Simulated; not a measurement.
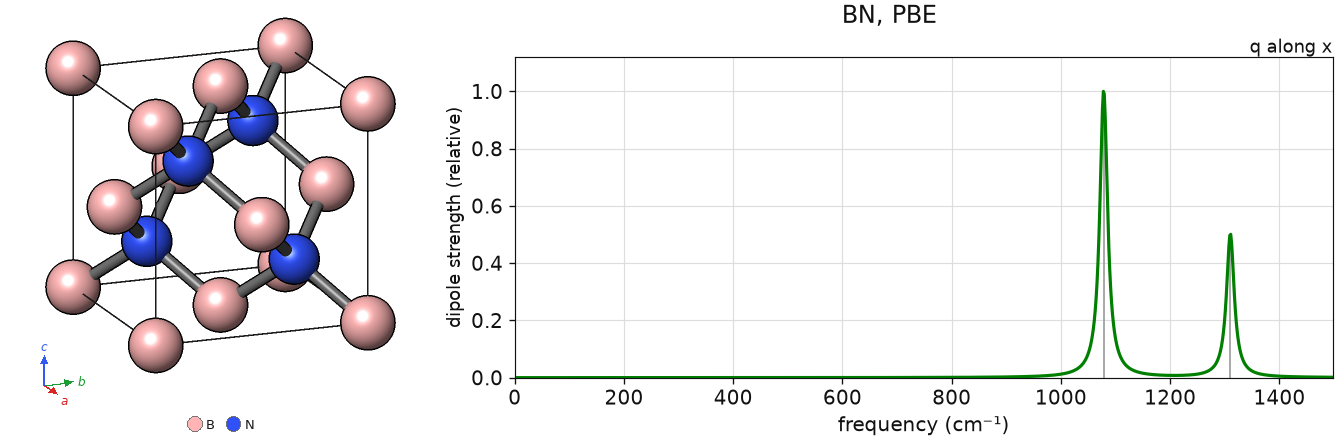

The plot gives the computed polar optical modes, transverse and longitudinal, approaching the zone centre along x for BN, space group F-43m (No. 216). Lines are broadened by Lorentzians of 17 cm⁻¹ full width; the spectrum is scaled to its strongest line. The conventional cell is drawn beside the plot.

Structure:
```yaml
crystal:
  lattice:
    - [0.00000, 1.78833, 1.78833]
    - [1.78833, 0.00000, 1.78833]
    - [1.78833, 1.78833, 0.00000]
  atoms:
    - { symbol: B, position: [0.00000, 0.00000, 0.00000] }
    - { symbol: N, position: [0.75000, 0.75000, 0.75000] }
```

Method: optical phonons of an insulator on the approach to the zone centre along x, y and z with the field of polar modes, imaginary frequencies are negative; plane waves with PAW datasets. Level: PBE, no spin polarisation.

wave cutoff 420 eV; k mesh 12×12×12; occupations fixed; pressure 16 GPa.

Question: Which of the stronger lines are transverse and which longitudinal?

Answer: The transverse (TO, twofold) lines lie at 1078.3 and the longitudinal (LO) ones at 1310.2 cm⁻¹, the same along x, y and z by the cubic symmetry.

Cost: the PBE phonon run behind this took 12 s (wall time) on one thread of Arm Neoverse V1, with a peak memory of 0.36 GiB. Launch command: `dft run input.yaml --threads 1 --pin off --max-ram 3072MiB --backend cpu --events-out ev --progress --plain --runs-dir out`. The host was shared, so the time is rough. The program was a development build.
